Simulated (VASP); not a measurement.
**Energy of HfC along an even scaling of the cell**

System: HfC (2 atoms in the cell).
Method: Kohn-Sham DFT of a periodic cell, PBEsol, VASP PAW PBE potentials, recommended, no spin polarisation (VASP 6.6.1).

The 7 runs differ only in the geometry, by an even scaling of the cell at fixed fractional positions. The structure derives from an entry of the Crystallography Open Database.

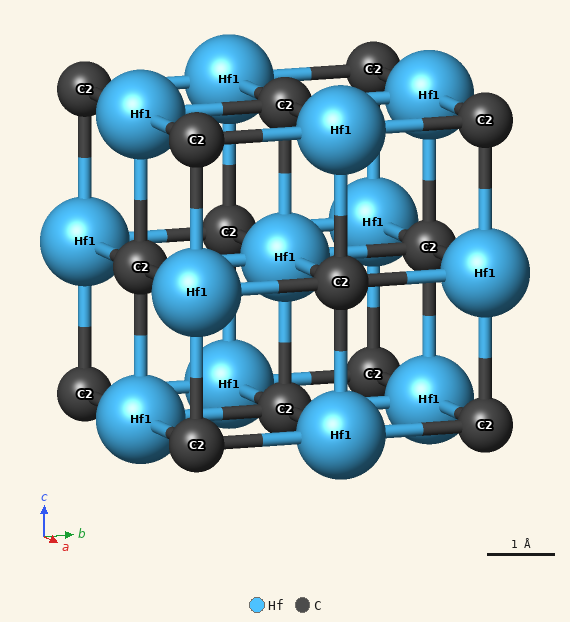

Figure 1. The structure of run 4 (ball-and-stick view of the cell 4 times as large as that of the calculation, set on its symmetry axes, seen slightly off an axis; atoms are numbered from 1 in the order of the input).

**INCAR of run 4**
```
SYSTEM = HfC
PREC     = Accurate       ! precision mode
ENCUT    = 520            ! plane-wave cutoff, eV
EDIFF    = 1E-7           ! SCF threshold, eV
ISMEAR   = -1             ! smearing method
SIGMA    = 0.05           ! smearing width, eV
LREAL    = .FALSE.        ! projectors in reciprocal space
LASPH    = .TRUE.         ! aspherical terms in the spheres
NELM     = 60             ! most SCF steps
ALGO     = Normal         ! electronic algorithm
ISIF     = 2              ! what is computed and relaxed
LWAVE    = .FALSE.        ! write WAVECAR
LCHARG   = .FALSE.        ! write CHGCAR
GGA      = PS             ! functional
NBANDS   = 14             ! bands
```

**KPOINTS of run 4**
```
regular mesh
0
G
  10 10 10
  0 0 0
```

**POSCAR of run 4**
```
HfC
1.0
    0.0000000000      2.3250000000      2.3250000000
    2.3250000000      0.0000000000      2.3250000000
    2.3250000000      2.3250000000      0.0000000000
Hf C
1 1
Direct
    0.5000000000      0.5000000000      0.5000000000
    0.0000000000      0.0000000000      0.0000000000
```

Command:
```bash
cat potpaw_PBE.64/Hf_pv/POTCAR potpaw_PBE.64/C/POTCAR > POTCAR
mpirun -np 1 vasp_std > vasp.out
```

Run 6 differs from it as follows:
```diff
-    0.0000000000      2.3250000000      2.3250000000
-    2.3250000000      0.0000000000      2.3250000000
-    2.3250000000      2.3250000000      0.0000000000
+    0.0000000000      2.3555956139      2.3555956139
+    2.3555956139      0.0000000000      2.3555956139
+    2.3555956139      2.3555956139      0.0000000000
```

**Results, with one run withheld**

| run | volume per atom (Å³) | free energy per atom, from the lowest run given (meV) | pressure (GPa) |
| --- | --- | --- | --- |
| 1 | 11.814 | 10.11 | 8.93 |
| 2 | 12.065 | 0.69 | 3.08 |
| 3 | 12.317 | 0.00 | −2.20 |
| 4 | 12.568 | 7.18 | −6.96 |
| 5 | 12.819 | 21.45 | −11.25 |
| 6 | 13.071 | ? | ? |
| 7 | 13.322 | 68.58 | −18.62 |

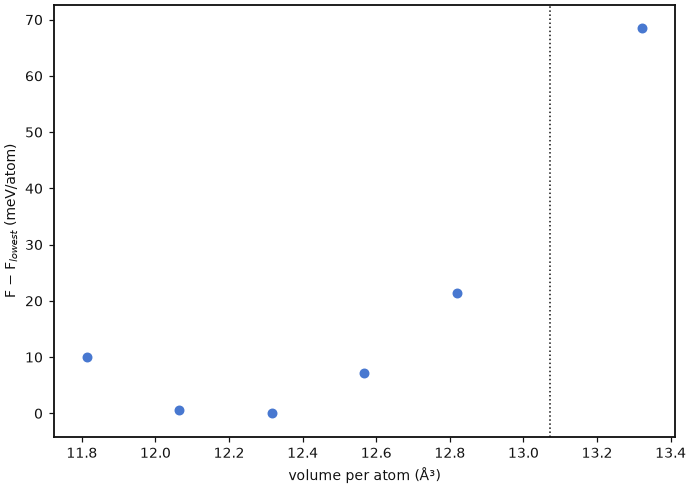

Figure 2. Free energy per atom of the runs given; the dotted line marks run 6.

Fit the runs given and predict run 6.

A cubic polynomial in V^(−2/3) (the Birch–Murnaghan form), fitted to the 6 runs given, misses them by at most 0.01 meV per atom. With x = V^(−2/3) − 0.18598 Å⁻², it reads F = 3.4368 − 3194.5 x + 6.1277e+05 x² + 1.5036e+05 x³ (meV per atom). At run 6 it gives 42.18 meV per atom, and the run itself gives 42.13. The slope of the fit gives a pressure −dF/dV of −15.08 GPa there, and the run prints −15.12 GPa. The fit has its minimum at 12.211 Å³ per atom, where V d²F/dV² gives 255 GPa: the bulk modulus at this level, since symmetry fixes the shape and the positions.

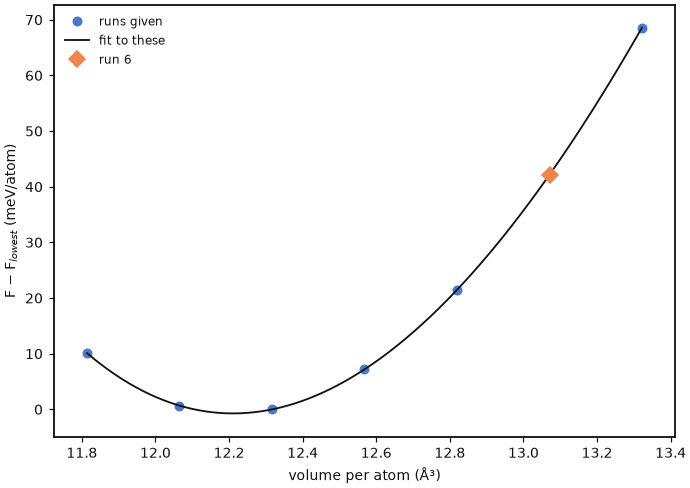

Figure 3. The fit and the withheld run.

**OSZICAR and lines of OUTCAR (run 6)**
```
N       E                     dE             d eps       ncg     rms          rms(c)
DAV:   1     0.206971696126E+02    0.20697E+02   -0.77584E+03  1324   0.983E+02
DAV:   2    -0.234722513888E+02   -0.44169E+02   -0.41317E+02  1694   0.196E+02
DAV:   3    -0.250507454662E+02   -0.15785E+01   -0.15698E+01  1586   0.268E+01
DAV:   4    -0.250581838113E+02   -0.74383E-02   -0.74379E-02  1516   0.228E+00
DAV:   5    -0.250582334198E+02   -0.49608E-04   -0.49608E-04  1580   0.167E-01    0.541E+01
DAV:   6    -0.222147340581E+02    0.28435E+01   -0.11032E+01  1406   0.172E+01    0.390E+01
DAV:   7    -0.221321032626E+02    0.82631E-01   -0.54325E-01  1628   0.507E+00    0.238E+01
DAV:   8    -0.221160022653E+02    0.16101E-01   -0.92546E-02  1526   0.231E+00    0.616E+00
DAV:   9    -0.221087373491E+02    0.72649E-02   -0.24022E-02  1484   0.939E-01    0.216E+00
DAV:  10    -0.221083950706E+02    0.34228E-03   -0.16774E-03  1694   0.295E-01    0.102E-01
DAV:  11    -0.221083823539E+02    0.12717E-04   -0.98332E-05  1484   0.834E-02    0.209E-02
DAV:  12    -0.221083820802E+02    0.27364E-06   -0.43587E-06  1704   0.162E-02    0.903E-03
DAV:  13    -0.221083819689E+02    0.11132E-06   -0.15619E-07  1082   0.290E-03    0.443E-03
DAV:  14    -0.221083819418E+02    0.27148E-07   -0.53195E-08   940   0.176E-03
   1 F= -.22108382E+02 E0= -.22106860E+02  d E =-.304429E-02
[... from OUTCAR:]
  free energy    TOTEN  =       -22.10838194 eV
  energy without entropy =      -22.10533765  energy(sigma->0) =      -22.10685980
 E-fermi :   5.5456     XC(G=0): -12.2290     alpha+bet :-14.0413
  free  energy   TOTEN  =       -22.1083819418 eV
  energy  without entropy=      -22.1053376504  energy(sigma->0) =      -22.10685980
```

Notes: Spin–orbit coupling is left out, which matters for Hf.

Wall time of the runs with 2 atoms in the input: PBEsol single point, 11 s; PBEsol equation of state (6 runs), 10 to 22 s each. They ran on one MPI rank of Intel Xeon Platinum 8259CL (Skylake/Cascade Lake). This isn't a like-for-like benchmark. The hosts were shared with other jobs.
